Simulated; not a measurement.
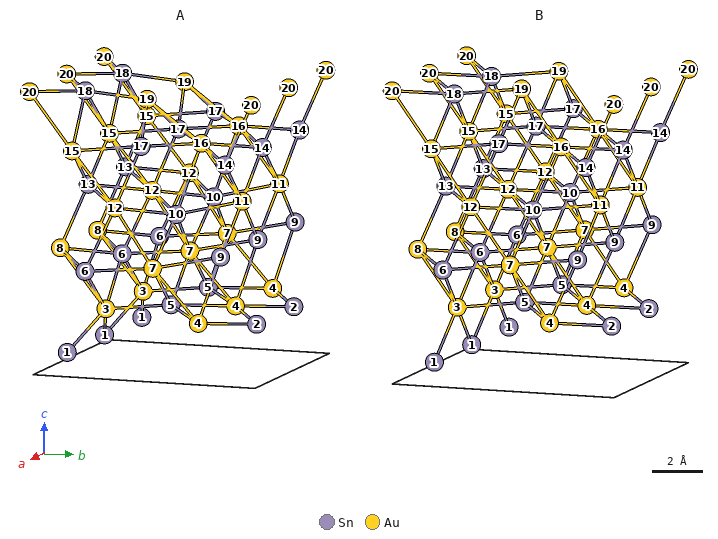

Two geometries of a slab of composition SnAu (cut from the P6_3/mmc phase), drawn at one scale. One is the start of a relaxation, the other its converged end. The picture is a ball-and-stick view of the 2 × 1 repeat of the cell, outlined in the plane, without the vacuum (origin shifted), seen slightly off an axis.

The calculation used DFT PBE, scalar-relativistic, plane waves, PAW. Settings: plane-wave cutoff 420 eV; k-point mesh 8 × 4 × 1; occupations gaussian; smearing width 0.1 eV; no spin polarisation; dipole correction; atoms relaxed in a fixed cell; force threshold 0.02 eV/Å; at most 60 steps.

> Which geometry has the lower energy?

Structure A is the relaxed one. Case: (1 0 2) slab, atoms relaxed. The slab is the (1 0 2) face of SnAu. Au19 moves most relative to the layer's centre: 0.81 Å at 55° to the normal (−c side). By element the largest moves are Au 0.81 Å, Sn 0.52 Å. The lattice vectors keep their values. Near-neighbour distances that change, for instance: Sn18–Au19 2.916 → 2.665 Å, Sn10–Au16 2.916 → 3.164 Å, Au3–Au8 2.835 → 3.079 Å, Sn18–Au20 2.916 → 2.733 Å. Among the angles between lasting bonds that change: Au16–Au19–Sn18 119.1° → 148.4°, Sn17–Au19–Sn18 81.6° → 103.5°, Au15–Sn17–Au19 98.4° → 82.8°. Over 7 geometry steps the energy falls by 0.691 eV per cell of the calculation. The largest force component goes from 1 to 0.0095 eV/Å. The run took 14 min on 4 threads of Intel(R) Xeon(R) Platinum 8488C (Sapphire Rapids), with other jobs on the host, peak memory 5.1 GiB.
